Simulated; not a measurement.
## BaPbO₃: geometry relaxation (part 2 of 2)

The same run, continued: BaPbO₃ (Imma, 10 atoms in the cell); DFT, LDA, plane waves, PAW, no spin polarisation; cutoff 420 eV, 6×6×6 k-mesh, Fermi–Dirac smearing of 0.02 eV. The structure derives from an entry of the Crystallography Open Database. The geometry comes from this level: PBE.

Geometry of the input (Å; fractional positions):
```
-3.0591  4.3259  3.0993
3.0591  -4.3259  3.0993
3.0591  4.3259  -3.0993
Ba 0.2421  0.9921  0.2500
Ba 0.7579  0.0079  0.7500
Pb 0.5000  0.5000  0.0000
Pb -0.0000  0.5000  0.5000
O  0.2061  0.5000  0.2061
O  0.7939  0.0000  0.2939
O  0.7939  0.5000  0.7939
O  0.2061  0.0000  0.7061
O  0.6746  0.4246  0.2500
O  0.3254  0.5754  0.7500
```

The program's output, continued
```
relax step   8: F+E_penalty+E_count = -38098.21741303 eV  Δ(F+E_penalty+E_count) = -2.450e-3 eV  max|allowed force component| = 1.104e-3 eV/Å  Δτ_max = 0.0007 Å  P = -0.004 GPa  Ω = 151.768 Å³  energy of the carried Pulay correction = +1.884e-3 eV  (6 SCF iters, dr2 threshold 4.25e-7 eV, accepted)
iter 1 solved again at ethr=3.26e-7 eV; its pass at ethr=3.10e-3 eV (dr2=2.74e-4 eV) is discarded
SCF iter   1: F=—  HF=-38098.215660 eV  |F-HF|=—  |Δ(HF+E_count)|=         —  Δρ=2.70e-5  dr2=1.93e-7  ethr=3.26e-7  ⟨swp⟩=4.8  Hψ=20768  notcnv=0
eigensolver tolerance schedule: the retry pair's looser diagonalisation over-reported the residual by 1422.31 of it (diagonalisation noise at 0.18 of the residual, at the tolerance the schedule requests for it); recorded, not acted on — ethr = c·dr2/N_el stays at c = 1.0e-1
preconditioner: auto → Resta (q_TF=auto, 2.472 Å⁻¹)  ε∞=4.1  [insulator: Δε(μ)=0.302 eV  Ē_g=15.724 eV  σ=0.020 eV  W_gap=1.00  n_scr=46 (ndim 8)  ℏωp=27.6 eV  f_vac=0.000  D(μ)=0.00/eV (n_scr^D=0)  ε∞_Penn≈4.1]
SCF iter   2: F=—  HF=-38098.215660 eV  |F-HF|=—  |Δ(HF+E_count)|=   2.89e-7  Δρ=1.22e-5  dr2=3.17e-8  ethr=2.29e-10  ⟨swp⟩=3.9  Hψ=6112  notcnv=0
SCF iter   3: F=—  HF=-38098.215660 eV  |F-HF|=—  |Δ(HF+E_count)|=   5.81e-9  Δρ=3.72e-6  dr2=3.04e-9  ethr=3.77e-11  ⟨swp⟩=1.8  Hψ=2631  notcnv=0
iter 4 did not close the SCF: its close was put off for the readings that it lacked (scf_convergence_deferred on its scf_iter line)
SCF iter   4: F=-38098.215660 eV  HF=-38098.215660 eV  |F-HF|=0.00e0  |Δ(HF+E_count)|=  7.93e-10  Δρ=8.18e-8  dr2=4.82e-12  ethr=3.62e-12  ⟨swp⟩=2.1  Hψ=3251  notcnv=0
iter 5 did not close the SCF: its close was put off for the readings that it lacked (scf_convergence_deferred on its scf_iter line)
SCF iter   5: F=-38098.215660 eV  HF=-38098.215660 eV  |F-HF|=7.28e-12  |Δ(HF+E_count)|=  1.46e-11  Δρ=3.04e-8  dr2=1.08e-12  ethr=1.00e-12  ⟨swp⟩=1.3  Hψ=2464  notcnv=0
iter 6 did not close the SCF: its close was put off for the readings that it lacked (scf_convergence_deferred on its scf_iter line)
SCF iter   6: F=-38098.215660 eV  HF=-38098.215660 eV  |F-HF|=0.00e0  |Δ(HF+E_count)|=  1.46e-11  Δρ=7.29e-9  dr2=9.92e-14  ethr=1.00e-12  ⟨swp⟩=1.3  Hψ=2419  notcnv=0
iter 7 did not close the SCF: its close was put off for the readings that it lacked (scf_convergence_deferred on its scf_iter line)
SCF iter   7: F=-38098.215660 eV  HF=-38098.215660 eV  |F-HF|=7.28e-12  |Δ(HF+E_count)|=  1.46e-11  Δρ=2.06e-9  dr2=6.00e-15  ethr=1.00e-12  ⟨swp⟩=1.3  Hψ=2449  notcnv=0
SCF iter   8: F=-38098.215660 eV  HF=-38098.215660 eV  |F-HF|=1.46e-11  |Δ(HF+E_count)|=  7.28e-12  Δρ=6.44e-10  dr2=5.31e-16  ethr=1.00e-12  ⟨swp⟩=3.1  Hψ=7560  notcnv=0
SCF 9 converged in 8 iterations: F = -38098.215660 eV  dr2 = 5.31e-16
relax step   9: F+E_penalty+E_count = -38098.21565969 eV  Δ(F+E_penalty+E_count) = +1.753e-3 eV  max|allowed force component| = 1.043e-3 eV/Å  Δτ_max = 0.0000 Å  P = -0.016 GPa  Ω = 151.768 Å³  stress off target by 1.94e-2 GPa  SCF on the basis re-selected at this cell (its energy is not comparable with the rows above)  (8 SCF iters)
```

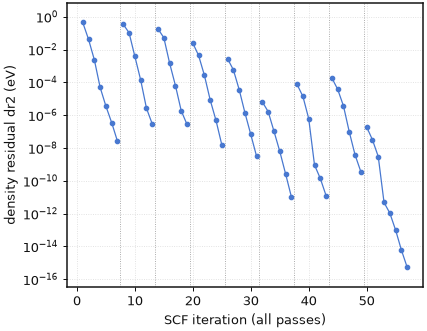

**Figure 1.** Convergence of the self-consistent field: density residual dr2 against the SCF iteration. The dotted lines part the SCF passes of the relaxation: geometry steps, rejected trials and re-solves on a re-selected basis. The 9 passes take 6 to 8 iterations each, 57 in all.

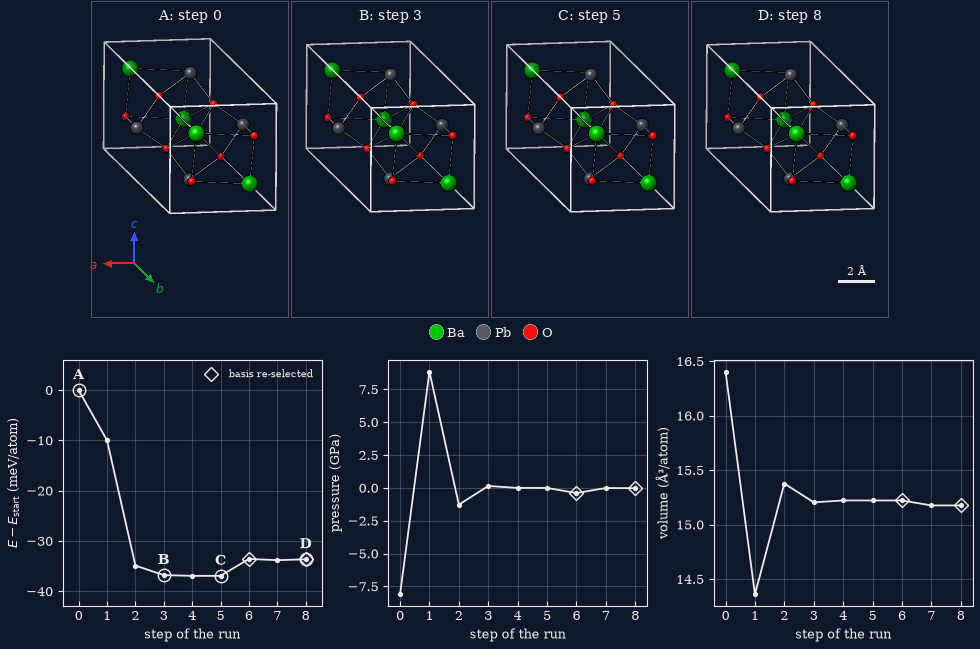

**Figure 2.** Frames of the relaxation (ball-and-stick view of the cell of the calculation, seen at an oblique angle) above the curves, on which the letters mark them (the first geometry is step 0 here and step 1 in the log).

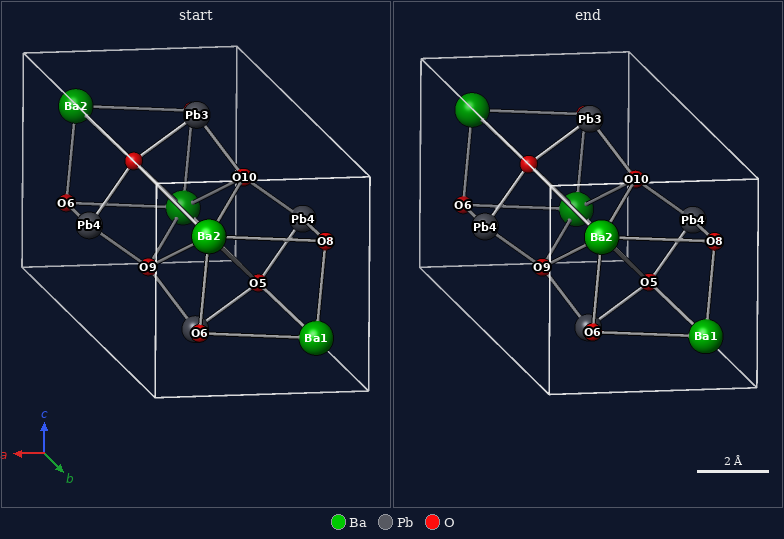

**Figure 3.** Before (left) and after (right) the relaxation, at one scale (ball-and-stick view of the cell of the calculation, seen at an oblique angle). The largest moves relative to the cell, 0.015 Å, are those of O5, O6, O7 and O8. Largest moves by element: O 0.015 Å, Ba 0.009 Å. Pb stays in place. Cell: a = b = c 6.138 → 5.979 Å (−2.6 %), γ 119.3° → 119.2°. Volume −7.5 %. Among the contacts that change: Ba1–O5 3.370 → 3.268 Å, Ba1–O9 3.518 → 3.431 Å, Ba1–O10 3.102 → 3.017 Å, Pb3–O10 2.213 → 2.151 Å. The space group stays Imma (No. 74). After 6 geometry steps the energy has fallen by 33.8 meV per atom. The largest force component goes from 0.061 to 0.001 eV/Å. Pressure: −8.10 GPa at the start and −0.02 GPa at the end. The energy change given includes the shifts at the re-selections in mid-walk, which come without any move. A last SCF at the same geometry on a re-selected plane-wave basis shifts the energy by +0.2 meV per atom. (Atoms are counted from 1 in the order of the input.)

```
basis re-selected at this cell: Δ(F+E_penalty+E_count) = +1.753e-3 eV, ΔP = -0.012 GPa vs the last step (what re-selecting the basis moved, of the pressure what is left beyond the Pulay correction that the steps carried, after the strain that the cell walked since its last selection, with what the two solves' SCF thresholds leave and, on support functions, any second-order correction that the steps lacked; it is no measure of the basis error at this ecutwfc). The dense FFT grid was sized anew with the basis: this SCF ran on 40×40×40 points, the steps before it on 45×45×45, so part of this shift can come from that change (see relax.cell in the input reference). This SCF's stress stands 1.94e-2 GPa from its target on what of the cell is left free (relax.cell.stress_tol is 5.00e-2 GPa) and its largest allowed force component is 1.04e-3 eV/Å (relax.f_tol is 5.00e-3 eV/Å): within both
SCF converged after 8 iterations
Free energy (F): -38098.215660 eV
Harris-Foulkes:  -38098.215660 eV  (|F-HF|=1.46e-11)
Internal energy: -38098.215656 eV  (E = F + TS)
E sigma→0 (E₀):  -38098.215658 eV
Entropy (-TS):   -0.000004 eV (-0.000 meV/atom)
Fermi energy:    9.305961 eV
--- Per-component energies (eV) ---
  E_band       = -15.751148
  E_kinetic    = 1973.177095
  E_local      = -4509.086539  (includes V_loc(G=0)·N_el)
  E_nonlocal   = 1139.213884
  E_hartree    = 1742.159123
  E_xc         = -1203.892594
  E_vxc        = -1095.592190  (∫ρ·V_xc dr)
  E_paw        = -31226.340927  (= ΣΔE_a)
  E_vpaw       = -1007.796438  (= ΣTr[D̂ρ^β])
  E_aug_tail   = 0.014794  (compensation charges beyond the density's cutoff)
  E_ewald      = -6014.451624
  E_core_change = 0.991133  (= ΣΔE_core)
  E_smearing   = -0.000004  (= −TS)
  E_closure    = 0.000000  (closes the sum)
  Σ components = -38098.215660   (vs F -38098.215660, Δ=0.00e0)
--- Forces (eV/Å), atoms counted from 1 ---
  atom   1  Ba     0.00000000     0.00000000     0.00016425
  atom   2  Ba     0.00000000     0.00000000    -0.00016425
  atom   3  Pb     0.00000000     0.00000000     0.00000000
  atom   4  Pb     0.00000000     0.00000000     0.00000000
  atom   5  O      0.00000000     0.00049830    -0.00000000
  atom   6  O      0.00000000    -0.00049830     0.00000000
  atom   7  O      0.00000000    -0.00049830    -0.00000000
  atom   8  O      0.00000000     0.00049830    -0.00000000
  atom   9  O      0.00000000     0.00000000    -0.00104328
  atom  10  O      0.00000000     0.00000000     0.00104328
  max |Σ_I F_I| component: 3.04e-18 eV/Å
--- Stress (GPa, compression-positive) ---
       -0.019383       0.000000       0.000000
        0.000000      -0.015077       0.000000
        0.000000       0.000000      -0.013981
  P = ⅓ Tr σ = -0.0161 GPa (-0.161 kbar)
--- Relaxed structure (7 steps of the walk, 7 accepted, 2 SCFs on fresh bases) ---
  F+E_penalty+E_count = -38098.21565969 eV   max|allowed force component| = 1.043e-3 eV/Å   (the final SCF, on the basis selected at the relaxed cell)
  cell:  # Å, volume = 151.7679 Å³
    - [-2.977782776890893, 4.210379914269638, 3.026256612256882]
    - [2.977782776890893, -4.210379914269638, 3.026256612256882]
    - [2.977782776890893, 4.210379914269638, -3.026256612256882]
  atoms:
    - { symbol: Ba, position: [0.2435664576704007, 0.9935664576704006, 0.25000000000000006] }
    - { symbol: Ba, position: [0.7564335423295994, 0.006433542329599362, 0.75] }
    - { symbol: Pb, position: [0.5, 0.5, 1.6040185271001375e-19] }
    - { symbol: Pb, position: [6.090514731973648e-19, 0.5, 0.5] }
    - { symbol: O, position: [0.20786458439242067, 0.5, 0.20786458439242067] }
    - { symbol: O, position: [0.7921354156075792, 5.551115123125783e-17, 0.2921354156075792] }
    - { symbol: O, position: [0.7921354156075792, 0.5, 0.7921354156075792] }
    - { symbol: O, position: [0.20786458439242061, 0.0, 0.7078645843924206] }
    - { symbol: O, position: [0.6767252256546776, 0.4267252256546776, 0.24999999999999997] }
    - { symbol: O, position: [0.3232747743453225, 0.5732747743453223, 0.75] }
```

Trajectory as extended XYZ (Å, eV, eV/Å), 9 frames, from step=1 to step=9
```
10
Lattice="-3.0591 4.3259 3.0993 3.0591 -4.3259 3.0993 3.0591 4.3259 -3.0993" Properties=species:S:1:pos:R:3:forces:R:3 step=1 energy=-38097.87939 pressure_GPa=-8.10
Ba    3.0591   -2.1630    3.0503    0.0000   0.0000  -0.0612
Ba    0.0000    6.4889    0.0490    0.0000   0.0000   0.0612
Pb    0.0000    0.0000    3.0993    0.0000   0.0000   0.0000
Pb    3.0591    0.0000    0.0000    0.0000   0.0000   0.0000
O     1.5295   -0.3797    1.5496    0.0000   0.0029   0.0000
O    -1.5295    4.7056    1.5496    0.0000  -0.0029   0.0000
O     1.5295    4.7056    1.5496    0.0000  -0.0029   0.0000
O     1.5295    3.9463   -1.5496    0.0000   0.0029   0.0000
O     0.0000    2.1630    2.6319    0.0000   0.0000   0.0549
O     3.0591    2.1630    0.4673    0.0000   0.0000  -0.0549
10
Lattice="-2.9094 4.1353 2.9838 2.9094 -4.1353 2.9838 2.9094 4.1353 -2.9838" Properties=species:S:1:pos:R:3:forces:R:3 step=2 energy=-38097.97921 pressure_GPa=8.86
Ba    2.9094   -2.0676    2.9087    0.0000   0.0000   0.4064
Ba    0.0000    6.2029    0.0751    0.0000   0.0000  -0.4064
Pb    0.0000    0.0000    2.9838    0.0000   0.0000   0.0000
Pb    2.9094    0.0000    0.0000    0.0000   0.0000   0.0000
O     1.4547   -0.4360    1.4919    0.0000   0.3282   0.0000
O    -1.4547    4.5713    1.4919    0.0000  -0.3282   0.0000
O     1.4547    4.5713    1.4919    0.0000  -0.3282   0.0000
O     1.4547    3.6993   -1.4919    0.0000   0.3282   0.0000
O     0.0000    2.0676    2.4619    0.0000   0.0000   0.2277
O     2.9094    2.0676    0.5219    0.0000   0.0000  -0.2277
10
Lattice="-2.9873 4.2321 3.0409 2.9873 -4.2321 3.0409 2.9873 4.2321 -3.0409" Properties=species:S:1:pos:R:3:forces:R:3 step=3 energy=-38098.22817 pressure_GPa=-1.27
Ba    2.9873   -2.1160    3.0079    0.0000   0.0000  -0.0958
Ba    0.0000    6.3481    0.0329    0.0000   0.0000   0.0958
Pb    0.0000    0.0000    3.0409    0.0000   0.0000   0.0000
Pb    2.9873    0.0000    0.0000    0.0000   0.0000   0.0000
O     1.4936   -0.3897    1.5204    0.0000   0.0965   0.0000
O    -1.4936    4.6218    1.5204    0.0000  -0.0965   0.0000
O     1.4936    4.6218    1.5204    0.0000  -0.0965   0.0000
O     1.4936    3.8423   -1.5204    0.0000   0.0965   0.0000
O     0.0000    2.1160    2.5756    0.0000   0.0000   0.0384
O     2.9873    2.1160    0.4653    0.0000   0.0000  -0.0384
10
Lattice="-2.9799 4.2175 3.0246 2.9799 -4.2175 3.0246 2.9799 4.2175 -3.0246" Properties=species:S:1:pos:R:3:forces:R:3 step=4 energy=-38098.24715 pressure_GPa=0.15
Ba    2.9799   -2.1088    2.9859    0.0000   0.0000   0.0127
Ba    0.0000    6.3263    0.0387    0.0000   0.0000  -0.0127
Pb    0.0000    0.0000    3.0246    0.0000   0.0000   0.0000
Pb    2.9799    0.0000    0.0000    0.0000   0.0000   0.0000
O     1.4900   -0.3385    1.5123    0.0000  -0.0413   0.0000
O    -1.4900    4.5560    1.5123    0.0000   0.0413   0.0000
O     1.4900    4.5560    1.5123    0.0000   0.0413   0.0000
O     1.4900    3.8790   -1.5123    0.0000  -0.0413   0.0000
O     0.0000    2.1088    2.5986    0.0000   0.0000  -0.0364
O     2.9799    2.1088    0.4260    0.0000   0.0000   0.0364
10
Lattice="-2.9807 4.2169 3.0277 2.9807 -4.2169 3.0277 2.9807 4.2169 -3.0277" Properties=species:S:1:pos:R:3:forces:R:3 step=5 energy=-38098.24861 pressure_GPa=0.00
Ba    2.9807   -2.1084    2.9878    0.0000   0.0000   0.0024
Ba    0.0000    6.3253    0.0399    0.0000   0.0000  -0.0024
Pb    0.0000    0.0000    3.0277    0.0000   0.0000   0.0000
Pb    2.9807    0.0000    0.0000    0.0000   0.0000   0.0000
O     1.4903   -0.3550    1.5139    0.0000  -0.0015   0.0000
O    -1.4903    4.5719    1.5139    0.0000   0.0015   0.0000
O     1.4903    4.5719    1.5139    0.0000   0.0015   0.0000
O     1.4903    3.8618   -1.5139    0.0000  -0.0015   0.0000
O     0.0000    2.1084    2.5852    0.0000   0.0000  -0.0015
O     2.9807    2.1084    0.4425    0.0000   0.0000   0.0015
10
Lattice="-2.9809 4.2158 3.0283 2.9809 -4.2158 3.0283 2.9809 4.2158 -3.0283" Properties=species:S:1:pos:R:3:forces:R:3 step=6 energy=-38098.24862 pressure_GPa=0.00
Ba    2.9809   -2.1079    2.9886    0.0000   0.0000   0.0005
Ba    0.0000    6.3237    0.0397    0.0000   0.0000  -0.0005
Pb    0.0000    0.0000    3.0283    0.0000   0.0000   0.0000
Pb    2.9809    0.0000    0.0000    0.0000   0.0000   0.0000
O     1.4904   -0.3555    1.5142    0.0000   0.0003   0.0000
O    -1.4904    4.5713    1.5142    0.0000  -0.0003   0.0000
O     1.4904    4.5713    1.5142    0.0000  -0.0003   0.0000
O     1.4904    3.8603   -1.5142    0.0000   0.0003   0.0000
O     0.0000    2.1079    2.5849    0.0000   0.0000  -0.0006
O     2.9809    2.1079    0.4435    0.0000   0.0000   0.0006
10
Lattice="-2.9809 4.2158 3.0283 2.9809 -4.2158 3.0283 2.9809 4.2158 -3.0283" Properties=species:S:1:pos:R:3:forces:R:3 step=7 energy=-38098.21496 pressure_GPa=-0.39
Ba    2.9809   -2.1079    2.9886    0.0000   0.0000   0.0003
Ba    0.0000    6.3237    0.0397    0.0000   0.0000  -0.0003
Pb    0.0000    0.0000    3.0283    0.0000   0.0000   0.0000
Pb    2.9809    0.0000    0.0000    0.0000   0.0000   0.0000
O     1.4904   -0.3555    1.5142    0.0000   0.0000   0.0000
O    -1.4904    4.5713    1.5142    0.0000   0.0000   0.0000
O     1.4904    4.5713    1.5142    0.0000   0.0000   0.0000
O     1.4904    3.8603   -1.5142    0.0000   0.0000   0.0000
O     0.0000    2.1079    2.5849    0.0000   0.0000   0.0002
O     2.9809    2.1079    0.4435    0.0000   0.0000  -0.0002
10
Lattice="-2.9778 4.2104 3.0263 2.9778 -4.2104 3.0263 2.9778 4.2104 -3.0263" Properties=species:S:1:pos:R:3:forces:R:3 step=8 energy=-38098.21741 pressure_GPa=-0.00
Ba    2.9778   -2.1052    2.9873    0.0000   0.0000   0.0002
Ba    0.0000    6.3156    0.0389    0.0000   0.0000  -0.0002
Pb    0.0000    0.0000    3.0263    0.0000   0.0000   0.0000
Pb    2.9778    0.0000    0.0000    0.0000   0.0000   0.0000
O     1.4889   -0.3548    1.5131    0.0000   0.0005   0.0000
O    -1.4889    4.5652    1.5131    0.0000  -0.0005   0.0000
O     1.4889    4.5652    1.5131    0.0000  -0.0005   0.0000
O     1.4889    3.8556   -1.5131    0.0000   0.0005   0.0000
O     0.0000    2.1052    2.5828    0.0000   0.0000  -0.0011
O     2.9778    2.1052    0.4435    0.0000   0.0000   0.0011
10
Lattice="-2.9778 4.2104 3.0263 2.9778 -4.2104 3.0263 2.9778 4.2104 -3.0263" Properties=species:S:1:pos:R:3:forces:R:3 step=9 energy=-38098.21566 pressure_GPa=-0.02
Ba    2.9778   -2.1052    2.9873    0.0000   0.0000   0.0002
Ba    0.0000    6.3156    0.0389    0.0000   0.0000  -0.0002
Pb    0.0000    0.0000    3.0263    0.0000   0.0000   0.0000
Pb    2.9778    0.0000    0.0000    0.0000   0.0000   0.0000
O     1.4889   -0.3548    1.5131    0.0000   0.0005   0.0000
O    -1.4889    4.5652    1.5131    0.0000  -0.0005   0.0000
O     1.4889    4.5652    1.5131    0.0000  -0.0005   0.0000
O     1.4889    3.8556   -1.5131    0.0000   0.0005   0.0000
O     0.0000    2.1052    2.5828    0.0000   0.0000  -0.0010
O     2.9778    2.1052    0.4435    0.0000   0.0000   0.0010
```

Results in brief

```csv
quantity,value
outcome,converged
space group (tolerance 0.01 Å),Imma (74)
electrons treated,84
free energy,−38098.2157 eV
Fermi energy,9.306 eV
pressure,−0.02 GPa
final volume,151.77 Å³
largest force (length of the vector) at the end,0.001 eV/Å
final cell,"a = 5.979 Å, b = 5.979 Å, c = 5.979 Å, α = 120.26°, β = 90.48°, γ = 119.19°"
hardware,"4 threads of Arm Neoverse V2, 24 GiB of memory available, shared host"
wall time,42 s (CPU time 2.7 min)
peak memory,0.73 GiB
```

Remarks

Spin–orbit coupling is left out, which matters for Pb.
